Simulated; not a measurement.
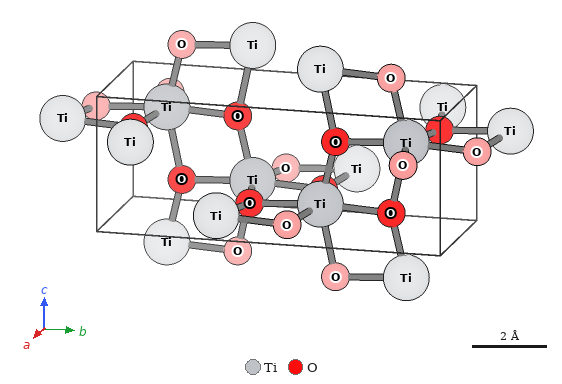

Ball-and-stick representation of a periodic structure, projected slightly off an axis. Lines trace the edges of the conventional unit cell. Atoms of adjacent cells appear where they bond to atoms in the box, in fainter colours.

TiO2, space group Ima2 (No. 46), a = 3.80 Å, b = 9.66 Å, c = 3.80 Å, α = 90.00°, β = 90.00°, γ = 90.00°.

Method used: DFT r2SCAN+U, scalar-relativistic, plane waves, PAW. It ran with a 500 eV plane-wave basis, k-points about 0.29 Å⁻¹ apart, Gaussian smearing of 0.05 eV, U_eff = 4.00 eV on Ti d, no spin polarisation.

Classify it as metallic or gapped, with the value.

Answer. An insulator at this level, with a gap of 3.34 eV on the k-mesh (the true edges may lie between mesh points, so the gap can be somewhat smaller).

What pressure does the calculation give for this cell?

Answer. The computed pressure is 1.5 GPa (compressed: it would expand). The stress isn't hydrostatic: its largest component is 4.3 GPa in size.

Provenance: a structure as deposited in the Crystallography Open Database. The cell was then strained or its atoms displaced on purpose. The program was used for an electronic-structure calculation on it.

At this level of theory the run's own cell isn't at rest (force components up to 1.0 eV/Å), so its distances can differ from those at equilibrium, the more so the softer the solid.

Time and hardware: the r2SCAN+U single point behind this (6 atoms in its input) needed 45 s of wall time on one thread of Intel Xeon Platinum 8488C (Sapphire Rapids), with a peak memory of 0.79 GiB. Launch command: `dft run input.yaml --threads 1 --pin off --max-ram 2560MiB --backend cpu --events-out ev --progress --plain --runs-dir out`. The host was shared, and the program was a development build.
